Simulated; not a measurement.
**Geometry relaxation, with input and output: Rh (part 4 of 4)**

Rh (slab, 24 atoms in the cell); DFT PBE+D3(BJ), scalar-relativistic, plane waves, PAW, no spin polarisation; cutoff 420 eV, 6×4×1 k-mesh, Gaussian smearing of 0.1 eV. The structure derives from an entry of the Crystallography Open Database. The input holds or restrains some coordinates.

Geometry of the input (Å; fractional positions):
```
5.3646  0.0000  0.0000
0.0000  7.5867  0.0000
0.0000  0.0000  23.7058
Rh 0.2500  0.2500  0.3586
Rh 0.2500  0.7500  0.3586
Rh 0.7500  0.2500  0.3586
Rh 0.7500  0.7500  0.3586
Rh 0.5000  0.5000  0.4151
Rh 0.5000  0.0000  0.4151
Rh 0.0000  0.5000  0.4151
Rh 0.0000  0.0000  0.4151
Rh 0.7500  0.7500  0.4717
Rh 0.7500  0.2500  0.4717
Rh 0.2500  0.7500  0.4717
Rh 0.2500  0.2500  0.4717
Rh 0.0000  0.0000  0.5283
Rh 0.0000  0.5000  0.5283
Rh 0.5000  0.0000  0.5283
Rh 0.5000  0.5000  0.5283
Rh 0.2500  0.2500  0.5849
Rh 0.2500  0.7500  0.5849
Rh 0.7500  0.2500  0.5849
Rh 0.7500  0.7500  0.5849
Rh 0.5000  0.5000  0.6414
Rh 0.5000  0.0000  0.6414
Rh 0.0000  0.5000  0.6414
Rh 0.0000  0.0000  0.6414
```

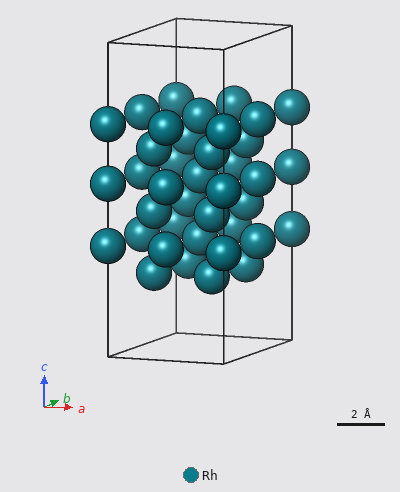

*The geometry at step 4 of the log (spheres-only view of the cell of the calculation, with the vacuum cut short, seen slightly off an axis).*

Trajectory as extended XYZ, continued:
```
24
Lattice="5.3646 0.0000 0.0000 0.0000 7.5867 0.0000 0.0000 0.0000 23.7058" Properties=species:S:1:pos:R:3:forces:R:3 step=4 energy=-153667.99426
Rh    1.3412    1.8967    8.5000    0.0000   0.0000   0.9734
Rh    1.3412    5.6901    8.5000    0.0000   0.0000   0.9734
Rh    4.0235    1.8967    8.5000    0.0000   0.0000   0.9734
Rh    4.0235    5.6901    8.5000    0.0000   0.0000   0.9734
Rh    2.6823    3.7934    9.8412    0.0000   0.0000  -0.3840
Rh    2.6823    0.0000    9.8412    0.0000   0.0000  -0.3840
Rh    0.0000    3.7934    9.8412    0.0000   0.0000  -0.3840
Rh    0.0000    0.0000    9.8412    0.0000   0.0000  -0.3840
Rh    4.0235    5.6901   11.1823    0.0000   0.0000  -0.5856
Rh    4.0235    1.8967   11.1823    0.0000   0.0000  -0.5856
Rh    1.3412    5.6901   11.1823    0.0000   0.0000  -0.5856
Rh    1.3412    1.8967   11.1823    0.0000   0.0000  -0.5856
Rh    0.0000    0.0000   12.5376    0.0000   0.0000  -0.0088
Rh    0.0000    3.7934   12.5376    0.0000   0.0000  -0.0088
Rh    2.6823    0.0000   12.5376    0.0000   0.0000  -0.0088
Rh    2.6823    3.7934   12.5376    0.0000   0.0000  -0.0088
Rh    1.3412    1.8967   13.8788    0.0000   0.0000   0.0076
Rh    1.3412    5.6901   13.8788    0.0000   0.0000   0.0076
Rh    4.0235    1.8967   13.8788    0.0000   0.0000   0.0076
Rh    4.0235    5.6901   13.8788    0.0000   0.0000   0.0076
Rh    2.6823    3.7934   15.1160    0.0000   0.0000  -0.0024
Rh    2.6823    0.0000   15.1160    0.0000   0.0000  -0.0024
Rh    0.0000    3.7934   15.1160    0.0000   0.0000  -0.0024
Rh    0.0000    0.0000   15.1160    0.0000   0.0000  -0.0024
```

Key numbers:

| quantity | value |
| --- | --- |
| outcome | converged under the restraints of the input |
| electrons treated | 408 |
| free energy | −153667.9943 eV |
| work function, top face | 4.52 eV |
| work function, bottom face | 4.56 eV |
| Fermi energy | 4.677 eV |
| gap on the k-point mesh | none (metallic) |
| final volume | 964.83 Å³ |
| work function (upper face) | 4.52 eV |
| largest force (length of the vector) at the end, held atoms and coordinates included | 0.973 eV/Å |
| hardware | 4 threads of Arm Neoverse N1, 54 GiB of memory available, shared host |
| wall time | 13 min (CPU time 50 min) |
| peak memory | 5 GiB |

The program warns: the exchange-correlation potential is rough where the density is thin.
